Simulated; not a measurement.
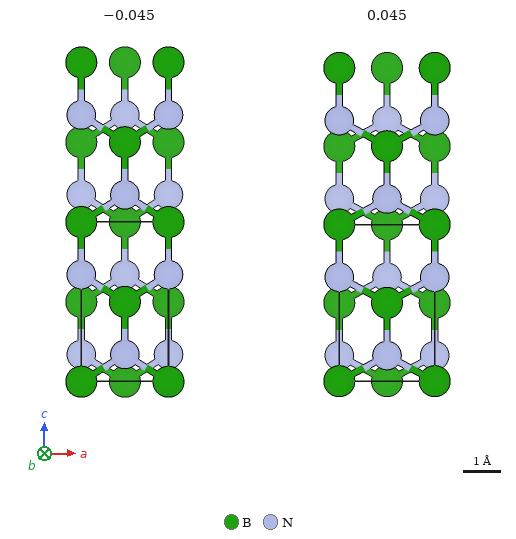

Crystalline BN (set up in Fmm2), under uniaxial strain along a (b, c and atoms relaxed), with energies (extrapolated to zero smearing) counted from the relaxed crystal, which is the row at zero. The picture shows the first and the last member. A ball-and-stick model of the cell of the calculation, repeated 1 × 1 × 2 with one cell outlined, seen along the b axis.

Computed with an electronic-structure code: DFT r2SCAN, scalar-relativistic, plane waves, PAW. Set-up: plane-wave cutoff 500 eV; k-point mesh 10 × 4 × 6; occupations gaussian; smearing width 0.02 eV; no spin polarisation; force threshold 0.008 eV/Å.

```csv
strain,energy (meV/atom),a (Å),b (Å),c (Å),band gap (eV)
−0.045,53.49,2.389,7.000,4.373,4.02
−0.03,23.21,2.427,6.986,4.358,4.11
−0.015,?,?,?,?,?
0.0,0.00,2.502,6.965,4.329,4.24
0.015,5.32,2.539,6.938,4.315,4.27
0.03,20.81,2.577,6.919,4.302,4.29
0.045,45.65,2.614,6.898,4.289,4.29
```

### One row is withheld. What does the calculation give there?

A parabola through three neighbouring rows (−0.045, −0.03, 0.0) gives, with Lagrange weights, (−0.3333)(53.49) + (1.0000)(23.21) + (0.3333)(0.00) = 5.38 meV/atom. The calculation gives 5.67 meV/atom (a = 2.464 Å, b = 6.971 Å, c = 4.343 Å). The estimate is 0.29 meV/atom too low. For the gap a parabola through the rows −0.045, −0.03, 0.0 gives 4.18 eV, and the calculation 4.18 eV (semilocal gaps, lower than measured ones as a rule). From the first member to the last: B–N 1.409 → 1.483 Å.

The whole series:

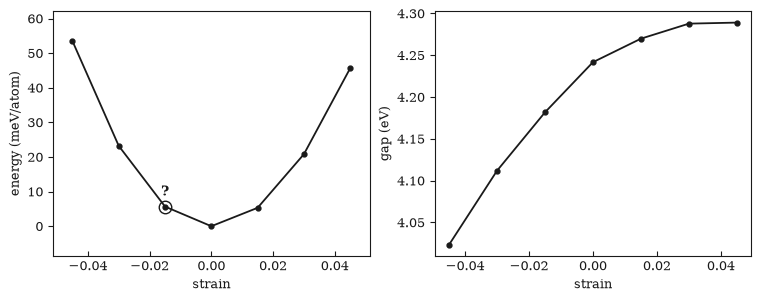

Wall time of the runs with 8 atoms in the input, where recorded: r2SCAN single point, 17 s; r2SCAN cell relaxation (6 runs), 76 s to 1.8 min each. They ran on one thread of Intel Xeon Platinum 8375C (Ice Lake). Launch command: `dft run input.yaml --threads 1 --pin off --max-ram 2560MiB --backend cpu --events-out ev --progress --plain --runs-dir out`. This isn't a like-for-like benchmark. The hosts were shared with other jobs. The program was a development build.
